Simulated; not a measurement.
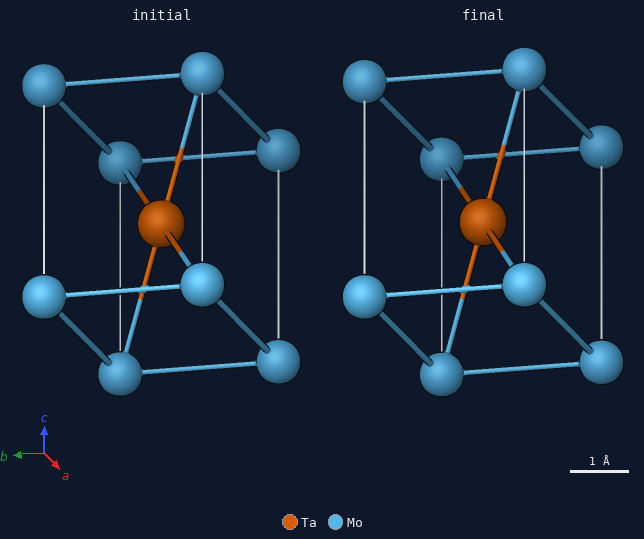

The structure of crystalline TaMo (a generated structure, set up in Cmmm) (coarse preliminary run) before (left) and after (right) a relaxation, at one scale.

A ball-and-stick model of the cell of the calculation, seen from a free direction.

Case: V → Ta on all its sites, cell and atoms relaxed.

All numbers below come from an electronic-structure code, DFT PBE, scalar-relativistic, plane waves, PAW. (plane-wave cutoff 420 eV; k-point mesh 8 × 8 × 4; occupations gaussian; smearing width 0.1 eV; no spin polarisation; cell and atoms relaxed; force threshold 0.05 eV/Å; at most 60 steps)

Q: Summarise the run.

A: The energy falls by 17.3 meV per atom in 3 accepted moves (5 points after the start). All forces vanish by symmetry, so only the cell relaxes. Pressure: 8.76 GPa at the start and 0.07 GPa at the end. The line search rejected the trial step at point 1 of the run. At 1 point the geometry stayed and the basis and grid were re-selected for the new cell (energy shift of 0.2 meV per atom at most each time). No atom moves by more than 0.005 Å relative to the cell. The volume changes by +3.6 %, with a = b 2.805 → 2.829 Å (+0.9 %), c 4.422 → 4.508 Å (+1.9 %), γ 110.4° → 110.6°. Near-neighbour distances that change, for instance: Mo–Ta 3.192 → 3.239 Å, Mo–Ta 2.730 → 2.770 Å, Mo–Mo 2.805 → 2.829 Å, Ta–Ta 2.805 → 2.829 Å. The space group stays Cmmm (No. 65). The run took about 7 core-seconds on a shared host.
